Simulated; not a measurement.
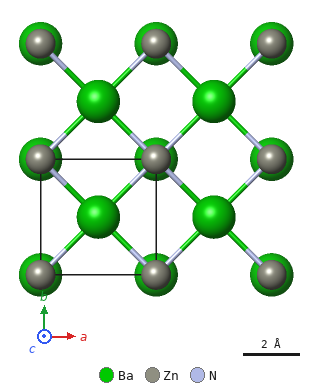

Crystalline Ba$_{2}$ZnN$_{2}$ (built on the database type), before the relaxation. A ball-and-stick model of the conventional cell (2 times the calculation's cell), repeated 2 × 2 × 1 with one cell outlined, seen along the c axis. Lengths and directions refer to the drawn axes.

Case: structure reported for this formula (I4/mmm, No. 139).

Level of theory: DFT PBE, scalar-relativistic, plane waves, PAW.

The input:
```yaml
crystal:
  lattice:
    - [-2.076, 2.076, 6.5275]
    - [2.076, -2.076, 6.5275]
    - [2.076, 2.076, -6.5275]
  atoms:
    - { symbol: Ba, position: [0.3443, 0.3443, 0.0] }
    - { symbol: Ba, position: [0.6557, 0.6557, 0.0] }
    - { symbol: Zn, position: [0.0, 0.0, 0.0] }
    - { symbol: "N", position: [0.1411, 0.1411, 0.0] }
    - { symbol: "N", position: [0.8589, 0.8589, 0.0] }
basis:
  ecutwfc: 420
kpoints:
  mp_grid: { grid: [12, 12, 12] }
hamiltonian:
  xc: pbe
scf:
  occupations: { method: gaussian, width: 0.02 }
output:
  forces: true
  stress: true
  eigenvalues: true
relax:
  adjacent_minimum: "off"
  f_tol: 0.01
  max_steps: 80
  cell: { stress_tol: 0.05 }
```

Command:
```bash
dft run input.yaml --threads 1 --pin off --max-ram 2560MiB --backend cpu --events-out ev --progress --plain --runs-dir out
```

What does the optimiser find from here?

Over 4 accepted moves (7 points after the start) the energy falls by 1.7 meV per atom. The largest force component goes from 0.054 to 0.0059 eV/Å. Pressure: 0.54 GPa at the start and 0.00 GPa at the end. The line search rejected the trial step at point 1 of the run. At 2 points the geometry stayed and the basis and grid were re-selected for the new cell (energy shift of 0.4 meV per atom at most each time). The largest moves relative to the cell, 0.011 Å, are those of N4 and N5. N5 goes along −c. By element the largest moves are N 0.011 Å, Ba 0.005 Å. Zn stays in place. The drawn cell changes as follows: a = b 4.152 → 4.199 Å (+1.1 %), c 13.055 → 12.958 Å (−0.7 %); the volume changes by +1.5 %. Near-neighbour distances that change, for instance: Ba1–N4 2.653 → 2.617 Å, Ba1–N5 2.942 → 2.975 Å. The space group stays I4/mmm (No. 139). The run took 3.7 min on 1 thread of Arm Neoverse V2, with other jobs on the host, peak memory 0.66 GiB.

After the run, drawn alike:

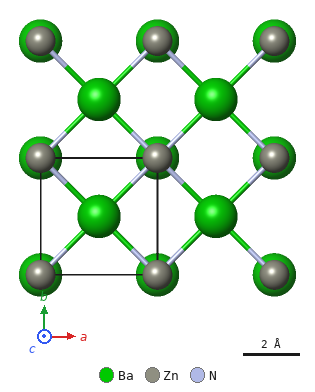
